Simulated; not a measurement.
A series of calculations on W

Part 1: Relaxation

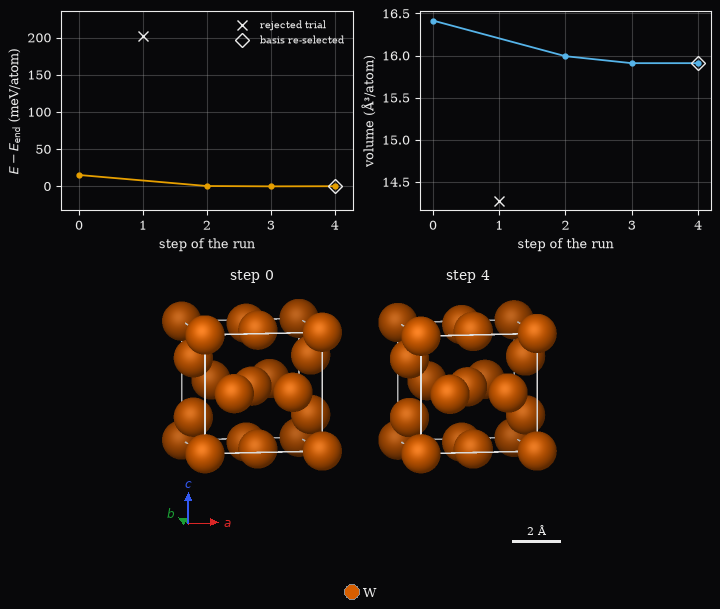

First and last geometry of a relaxation of solid W (set up in Pm-3n) (coarse preliminary run), with the history of the run. A spheres-only model of the cell of the calculation, seen slightly off an axis.

These are results of an electronic-structure code, DFT PBEsol, scalar-relativistic, plane waves, PAW, not measurements. Set-up: plane-wave cutoff 420 eV; k-point mesh 4 × 4 × 4; occupations gaussian; smearing width 0.1 eV; no spin polarisation; cell and atoms relaxed; force threshold 0.05 eV/Å; at most 80 steps.

Did the run converge, and what did it change?

It converged. No atom moves by more than 0.005 Å relative to the cell. Cell: a = b = c 5.083 → 5.030 Å (−1.0 %). Volume −3.1 %. Among the contacts that change: W–W 3.113 → 3.080 Å, W–W 2.841 → 2.812 Å, W–W 2.542 → 2.515 Å. The space group stays Pm-3n (No. 223). The energy falls by 15.1 meV per atom in 2 accepted moves (4 points after the start). All forces vanish by symmetry, so only the cell relaxes. Pressure: −9.32 GPa at the start and 0.01 GPa at the end. The line search rejected the trial step at point 1 of the run, counted from 0. The SCF was repeated once at an unchanged geometry on a basis and grid sized afresh for the cell, which shifted the energy by 0.2 meV per atom at most. The run took 16 s on 2 threads of Arm Neoverse V1 (shared host), peak memory 0.44 GiB.

```json
{"step": "0", "E − E(0), meV/atom": "0.00", "pressure, GPa": "-9.32", "volume, Å³/atom": "16.416", "note": ""}
{"step": "1", "E − E(0), meV/atom": "187.51", "pressure, GPa": "43.64", "volume, Å³/atom": "14.269", "note": "rejected"}
{"step": "2", "E − E(0), meV/atom": "-14.85", "pressure, GPa": "-1.63", "volume, Å³/atom": "15.993", "note": ""}
{"step": "3", "E − E(0), meV/atom": "-15.30", "pressure, GPa": "0.01", "volume, Å³/atom": "15.910", "note": ""}
{"step": "4", "E − E(0), meV/atom": "-15.13", "pressure, GPa": "0.01", "volume, Å³/atom": "15.910", "note": "same geometry, new basis"}
```

Part 2: Relaxation

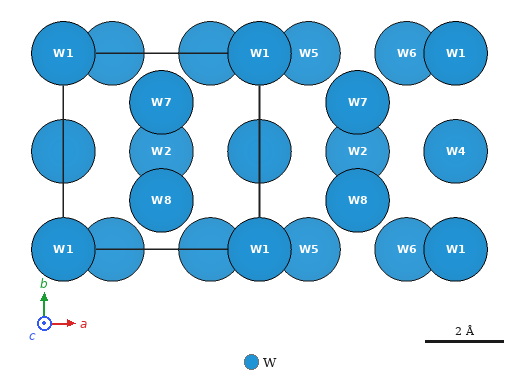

A crystal of W (set up in Pm-3n), before the relaxation. A spheres-only model of the cell of the calculation, repeated 2 × 1 × 1 with one cell outlined, seen along the c axis.

Theory: DFT r2SCAN, scalar-relativistic, plane waves, PAW.

Input file:
```yaml
crystal:
  lattice:
    - [5.083, 0.0, 0.0]
    - [0.0, 5.083, 0.0]
    - [0.0, 0.0, 5.083]
  atoms:
    - { symbol: W, position: [0.0, 0.0, 0.0] }
    - { symbol: W, position: [0.5, 0.5, 0.5] }
    - { symbol: W, position: [0.0, 0.5, 0.25] }
    - { symbol: W, position: [0.0, 0.5, 0.75] }
    - { symbol: W, position: [0.25, 0.0, 0.5] }
    - { symbol: W, position: [0.75, 0.0, 0.5] }
    - { symbol: W, position: [0.5, 0.75, 0.0] }
    - { symbol: W, position: [0.5, 0.25, 0.0] }
basis:
  ecutwfc: 500
kpoints:
  mp_grid: { grid: [8, 8, 8] }
hamiltonian:
  xc: r2scan
scf:
  occupations: { method: gaussian, width: 0.1 }
output:
  forces: true
  stress: true
  eigenvalues: true
  write_density: true
  write_potential: true
  elf: true
  volumetric_format: npy
relax:
  adjacent_minimum: "off"
  f_tol: 0.005
  max_steps: 80
  cell: { stress_tol: 0.05 }
```

Command:
```bash
dft run input.yaml --threads 2 --pin off --max-ram 5120MiB --backend cpu --events-out ev --progress --plain --runs-dir out
```

**Where does the relaxation end?**

No atom moves by more than 0.005 Å relative to the cell. The volume changes by −1.8 %, with a = b = c 5.083 → 5.053 Å (−0.6 %). Near-neighbour distances that change, for instance: W3–W5 3.113 → 3.094 Å, W1–W3 2.841 → 2.825 Å, W3–W4 2.542 → 2.527 Å. The space group stays Pm-3n (No. 223). Over 2 accepted moves (4 points after the start) the energy falls by 4.9 meV per atom. All forces vanish by symmetry, so only the cell relaxes. The pressure goes from −5.37 to 0.00 GPa. The line search rejected the trial step at point 1 of the run, counted from 0. At 1 point the geometry stayed and the basis and grid were re-selected for the new cell (energy shift of 0.2 meV per atom at most each time).

Part 3: Scan

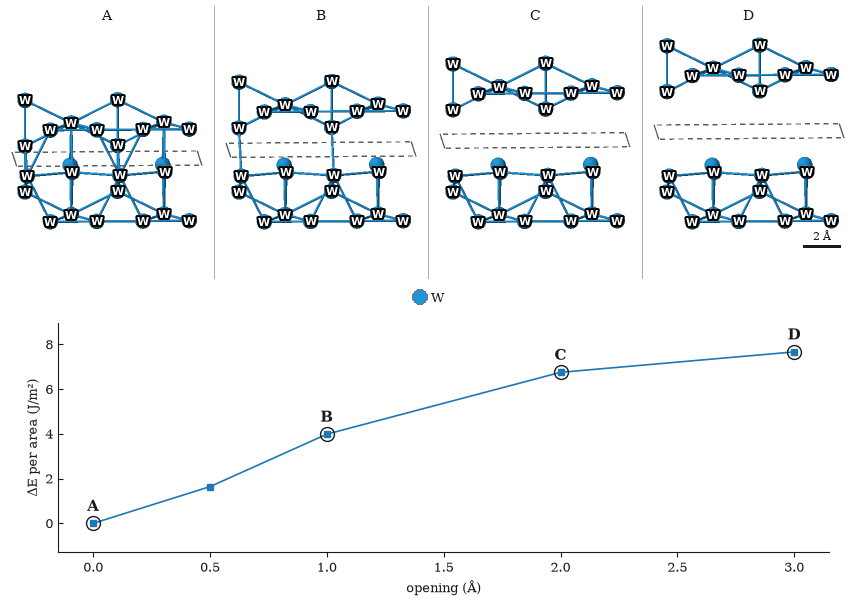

A scan of crystalline W (Pm-3n): the crystal is pulled apart rigidly along the normal of the (1 0 0) plane of the conventional cell, at a cut between a plane of W below and one of W above, 1.26 Å apart. One cut stands in each cell, which starts 10.1 Å high; nothing is relaxed, and the dashed outline marks the cut. The lettered frames are marked on the plot. Style: ball-and-stick. Shown: the layers on both sides of the cut, from the side, nearly along the cut plane.

Theory: DFT PBEsol, scalar-relativistic, plane waves, PAW. Set-up: plane-wave cutoff 420 eV; k-point mesh 8 × 8 × 4; occupations gaussian; smearing width 0.15 eV; no spin polarisation. Energies (free energies at the smearing named) are counted from the relaxed crystal.

**Read off the main features of the energy profile.**

At the widest opening, 3.00 Å, the energy has risen by 7.67 J/m², and it is still rising, so the work of separation is somewhat larger. The steepest rise lies between 0.50 Å and 1.00 Å, with a mean traction of about 47 GPa.
